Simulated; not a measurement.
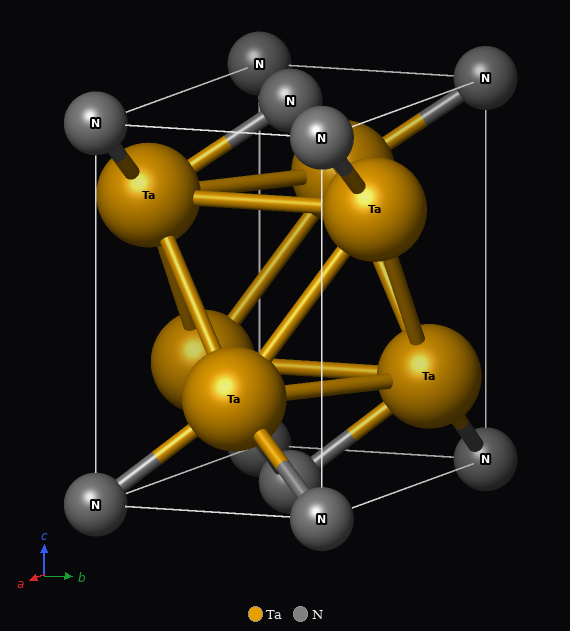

We look at a ball-and-stick model of the crystal slightly off an axis. The box is the conventional unit cell; atoms on or close to its faces, edges and corners are drawn wherever they repeat.

The box has a = 5.371 Å, b = 3.101 Å, c = 4.882 Å, α = 90.00°, β = 90.00°, γ = 90.00°.

What composition does the cell have?

Answer. Ta2N. The cell holds 4 Ta, 2 N, counting shared atoms by their share.

Identify the Bravais lattice.

Answer. Base-centred monoclinic.

Space group?

Answer. Cm (No. 8), with Ta on 2a, Ta on 2a and N on 2a.

Origin of the cell: a structure listed in the Materials Project. The cell was then strained or its atoms displaced on purpose. It was run through an electronic-structure code as a DFT input.

At this level of theory the cell isn't at rest (force components up to 1.2 eV/Å), so its distances can differ from those at equilibrium, the more so the softer the solid.

The PBE single point behind this (3 atoms in its input) needed 71 s (wall time) on one thread of Intel Xeon Platinum 8259CL (Skylake/Cascade Lake), with a peak memory of 0.93 GiB. The host was shared, and the program was a development build.
